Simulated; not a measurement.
# What a change does: single-point calculation on Al2O3

System: Al2O3 (10 atoms in the cell).
Method of run A: Kohn-Sham DFT of a periodic cell, BPBE, built-in PAW, no spin polarisation.

The structure derives from an entry of the Crystallography Open Database. Text and figures count atoms from 1; the logs count them from 0 in places.

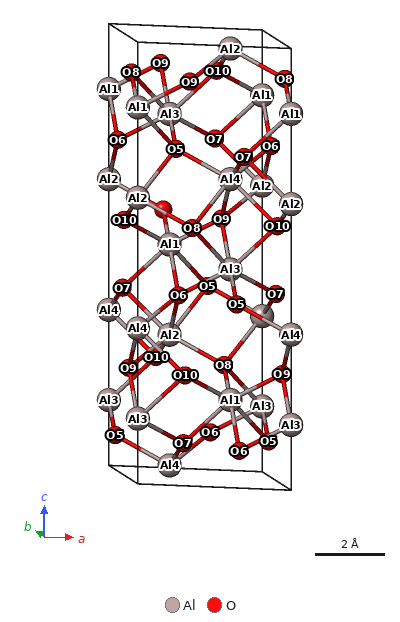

The structure as given in the input (ball-and-stick view of the cell 3 times as large as that of the calculation, set on its symmetry axes, seen slightly off an axis; atoms are numbered from 1 in the order of the input). Near neighbours in the crystal (not all of them lie inside the picture): Al has 6 O at 1.85 to 1.97 Å; O has 4 Al at 1.85 to 1.97 Å.

**Input file, run A**
```yaml
crystal:
  lattice:
    - [2.38025, 1.3742379782, 4.3318666667]
    - [-2.38025, 1.3742379782, 4.3318666667]
    - [0.0, -2.7484759565, 4.3318666667]
  atoms:
    - { symbol: Al, position: [0.85216, 0.85216, 0.85216] }
    - { symbol: Al, position: [0.64784, 0.64784, 0.64784] }
    - { symbol: Al, position: [0.14784, 0.14784, 0.14784] }
    - { symbol: Al, position: [0.35216, 0.35216, 0.35216] }
    - { symbol: O, position: [0.05668, 0.75, 0.44332] }
    - { symbol: O, position: [0.75, 0.44332, 0.05668] }
    - { symbol: O, position: [0.44332, 0.05668, 0.75] }
    - { symbol: O, position: [0.94332, 0.25, 0.55668] }
    - { symbol: O, position: [0.25, 0.55668, 0.94332] }
    - { symbol: O, position: [0.55668, 0.94332, 0.25] }
hamiltonian:
  xc: { exchange: b88, correlation: pbe }
  pseudopotentials: { kind: paw }
kpoints:
  mp_grid: { grid: [7, 7, 7] }
scf:
  occupations: { method: fermi_dirac, width: 0.05 }
output:
  forces: true
  stress: true
  eigenvalues: true
```

Command:
```bash
dft run input.yaml --threads 2 --pin off --max-ram 5120MiB --backend cpu --events-out ev --progress --plain --runs-dir out
```

Hardware: 2 threads of Intel Xeon (Granite Rapids), 96 GiB of memory available, shared host.

**Output, shortened to warnings, some set-up lines, iterations and results (run A)**
```
Basis set: ecut = 420 eV, 1653 PW (Γ), exchange–correlation on 72×72×72 points (8 copies of the dense FFT grid, shifted against one another)
Symmetry: 12 space group operations
k-points: 44 of 343
Initial density: superposition of atomic densities (neutral atoms: chi_scale 0, normalization atom), corrected by the library's trained network
[...]
SCF iter   1: F=—  HF=-5586.692714 eV  |F-HF|=—  |Δ(HF+E_count)|=         —  Δρ=2.88e-3  dr2=4.00e-3  ethr=1.77e-3  ⟨swp⟩=7.5  Hψ=7999  notcnv=0  defer=23
SCF iter   2: F=—  HF=-5586.692999 eV  |F-HF|=—  |Δ(HF+E_count)|=   2.85e-4  Δρ=9.10e-4  dr2=2.83e-4  ethr=8.33e-6  ⟨swp⟩=2.0  Hψ=2921  notcnv=0  defer=97
SCF iter   3: F=—  HF=-5586.693477 eV  |F-HF|=—  |Δ(HF+E_count)|=   4.78e-4  Δρ=4.59e-4  dr2=7.48e-5  ethr=5.90e-7  ⟨swp⟩=2.9  Hψ=2320  notcnv=0  defer=62
SCF iter   4: F=—  HF=-5586.693668 eV  |F-HF|=—  |Δ(HF+E_count)|=   1.91e-4  Δρ=3.77e-5  dr2=6.85e-7  ethr=1.56e-7  ⟨swp⟩=2.0  Hψ=2367  notcnv=0  defer=62
SCF iter   5: F=-5586.693669 eV  HF=-5586.693669 eV  |F-HF|=5.67e-9  |Δ(HF+E_count)|=   1.02e-6  Δρ=5.48e-6  dr2=1.34e-8  ethr=1.43e-9  ⟨swp⟩=2.0  Hψ=2366  notcnv=0  defer=62
SCF iter   6: F=-5586.693669 eV  HF=-5586.693669 eV  |F-HF|=3.73e-11  |Δ(HF+E_count)|=   8.66e-9  Δρ=8.49e-7  dr2=4.32e-10  ethr=2.80e-11  ⟨swp⟩=7.9  Hψ=5723  notcnv=0
SCF 1 converged in 6 iterations: F = -5586.693669 eV  dr2 = 4.32e-10
SCF converged after 6 iterations
Free energy (F): -5586.693669 eV
Harris-Foulkes:  -5586.693669 eV  (|F-HF|=3.73e-11)
Internal energy: -5586.693669 eV  (E = F + TS)
E sigma→0 (E₀):  -5586.693669 eV
Fermi energy:    10.905412 eV
--- Per-component energies (eV) ---
  E_band       = 65.026246
  E_kinetic    = 1185.264033
  E_local      = -1981.570065  (includes V_loc(G=0)·N_el)
  E_nonlocal   = 325.418515
  E_hartree    = 735.495202
  E_xc         = -616.204285
  E_vxc        = -699.814351  (∫ρ·V_xc dr)
  E_paw        = -2837.306959  (= ΣΔE_a)
  E_vpaw       = -235.277955  (= ΣTr[D̂ρ^β])
  E_aug_tail   = 0.015238  (compensation charges beyond the density's cutoff)
  E_ewald      = -2397.730569
  E_core_change = -0.074781  (= ΣΔE_core)
  E_smearing   = -0.000000  (= −TS)
  E_closure    = 0.000000  (closes the sum)
  Σ components = -5586.693669   (vs F -5586.693669, Δ=0.00e0)
--- Forces (eV/Å), atoms counted from 1 ---
  atom   1  Al     0.00000000     0.00000000    -0.02303823
  atom   2  Al     0.00000000    -0.00000000     0.02303823
  atom   3  Al    -0.00000000    -0.00000000     0.02303823
  atom   4  Al    -0.00000000     0.00000000    -0.02303823
  atom   5  O     -0.01496314    -0.02591692    -0.00000000
  atom   6  O     -0.01496314     0.02591692     0.00000000
  atom   7  O      0.02992628     0.00000000     0.00000000
  atom   8  O      0.01496314     0.02591692     0.00000000
  atom   9  O      0.01496314    -0.02591692    -0.00000000
  atom  10  O     -0.02992628     0.00000000     0.00000000
  max |Σ_I F_I| component: 6.36e-18 eV/Å
--- Stress (GPa, compression-positive) ---
        7.569652       0.000000      -0.000000
        0.000000       7.569652       0.000000
       -0.000000       0.000000       7.015641
  P = ⅓ Tr σ = 7.3850 GPa (73.850 kbar)
```

For run B the input was changed thus:
```diff
-  xc: { exchange: b88, correlation: pbe }
-  pseudopotentials: { kind: paw }
+  xc: pbe
+  pseudopotentials: { kind: nc }
```

Predict how the results change.

The total energies belong to different models, so their difference says nothing on which is more stable or more accurate. The pressure goes from 7.38 to 7.13 GPa. The functional changes from one typed by its parts (see the input) to PBE. The SCF takes 7 iterations against 6. The default cutoff goes from 420 to 1240 eV with the change. The plane waves at Γ go from 1653 to 8485. The two runs start from different initial densities, which also moves the count.

**Output, shortened to warnings, some set-up lines, iterations and results (run B)**
```
Basis set: ecut = 1240 eV, 8485 PW (Γ), exchange–correlation on 120×120×120 points (8 copies of the dense FFT grid, shifted against one another)
Symmetry: 12 space group operations
k-points: 44 of 343
Initial density: superposition of atomic densities (chi_scale 0.1, normalization cell, long waves kept (reshape's long-wave potential 0.00 eV rms))
[...]
SCF iter   1: F=—  HF=-3473.539205 eV  |F-HF|=—  |Δ(HF+E_count)|=         —  Δρ=1.36e-1  dr2=1.40e1  ethr=3.10e-3  ⟨swp⟩=7.6  Hψ=7985  notcnv=0  defer=15
SCF iter   2: F=—  HF=-3469.539143 eV  |F-HF|=—  |Δ(HF+E_count)|=    4.00e0  Δρ=4.33e-2  dr2=7.35e-1  ethr=3.10e-3  ⟨swp⟩=3.2  Hψ=3435  notcnv=0  defer=170
SCF iter   3: F=—  HF=-3469.518680 eV  |F-HF|=—  |Δ(HF+E_count)|=   2.05e-2  Δρ=2.21e-2  dr2=2.12e-1  ethr=1.53e-3  ⟨swp⟩=2.0  Hψ=1596  notcnv=0  defer=126
SCF iter   4: F=—  HF=-3469.539709 eV  |F-HF|=—  |Δ(HF+E_count)|=   2.10e-2  Δρ=1.56e-3  dr2=1.03e-3  ethr=4.42e-4  ⟨swp⟩=3.0  Hψ=2651  notcnv=0  defer=126
SCF iter   5: F=—  HF=-3469.541164 eV  |F-HF|=—  |Δ(HF+E_count)|=   1.46e-3  Δρ=2.17e-4  dr2=4.09e-5  ethr=2.14e-6  ⟨swp⟩=2.0  Hψ=2473  notcnv=0  defer=126
SCF iter   6: F=—  HF=-3469.541217 eV  |F-HF|=—  |Δ(HF+E_count)|=   5.25e-5  Δρ=5.44e-5  dr2=2.02e-6  ethr=8.53e-8  ⟨swp⟩=2.0  Hψ=2347  notcnv=0  defer=126
SCF iter   7: F=-3469.541219 eV  HF=-3469.541219 eV  |F-HF|=3.97e-8  |Δ(HF+E_count)|=   2.14e-6  Δρ=9.49e-6  dr2=4.72e-8  ethr=2.08e-10  ⟨swp⟩=14.6  Hψ=8914  notcnv=0
SCF 1 converged in 7 iterations: F = -3469.541219 eV  dr2 = 4.72e-8
SCF converged after 7 iterations
Free energy (F): -3469.541219 eV
Harris-Foulkes:  -3469.541219 eV  (|F-HF|=3.97e-8)
Internal energy: -3469.541219 eV  (E = F + TS)
E sigma→0 (E₀):  -3469.541219 eV
Fermi energy:    10.897793 eV
--- Per-component energies (eV) ---
  E_band       = 65.104604
  E_kinetic    = 2057.122486
  E_local      = -2088.757575  (includes V_loc(G=0)·N_el)
  E_nonlocal   = -456.457641
  E_hartree    = 740.457841
  E_xc         = -1324.175761
  E_vxc        = -927.714193  (∫ρ·V_xc dr)
  E_ewald      = -2397.730569
  E_smearing   = -0.000000  (= −TS)
  E_closure    = 0.000000  (closes the sum)
  Σ components = -3469.541219   (vs F -3469.541219, Δ=0.00e0)
--- Forces (eV/Å), atoms counted from 1 ---
  atom   1  Al     0.00000000     0.00000000    -0.04101348
  atom   2  Al     0.00000000    -0.00000000     0.04101348
  atom   3  Al    -0.00000000    -0.00000000     0.04101348
  atom   4  Al    -0.00000000     0.00000000    -0.04101348
  atom   5  O     -0.01881885    -0.03259520    -0.00000000
  atom   6  O     -0.01881885     0.03259520     0.00000000
  atom   7  O      0.03763770     0.00000000     0.00000000
  atom   8  O      0.01881885     0.03259520     0.00000000
  atom   9  O      0.01881885    -0.03259520    -0.00000000
  atom  10  O     -0.03763770     0.00000000    -0.00000000
  max |Σ_I F_I| component: 2.08e-17 eV/Å
--- Stress (GPa, compression-positive) ---
        7.351075       0.000000      -0.000000
        0.000000       7.351075       0.000000
       -0.000000       0.000000       6.681622
  P = ⅓ Tr σ = 7.1279 GPa (71.279 kbar)
```

**The two runs side by side**

| quantity | run A | run B |
| --- | --- | --- |
| outcome | converged | converged |
| free energy per atom (eV) | −558.6694 | −346.9541 |
| gap on the mesh (eV) | 6.25 | 6.24 |
| pressure (GPa) | 7.38 | 7.13 |
| largest force (eV/Å) | 0.030 | 0.041 |
| SCF iterations | 6 | 7 |
| irreducible k-points | 44 | 44 |
| plane waves at Γ | 1653 | 8485 |

For run A: Points of doubt noted for this run: forces on files of another functional. The cell is under a pressure of 7.4 GPa at this level, so it is not at its volume of zero pressure. For run B: The cell is under a pressure of 7.1 GPa at this level, so it is not at its volume of zero pressure.

Wall time of the runs with 10 atoms in the input: BPBE single point, 1.9 s on 2 threads of Intel Xeon 6975P-C (Granite Rapids); PBE single point, 12 s on 2 threads of Intel Xeon Platinum 8488C (Sapphire Rapids). This isn't a like-for-like benchmark. The machines were shared, so the times are rough. The program was a development build.
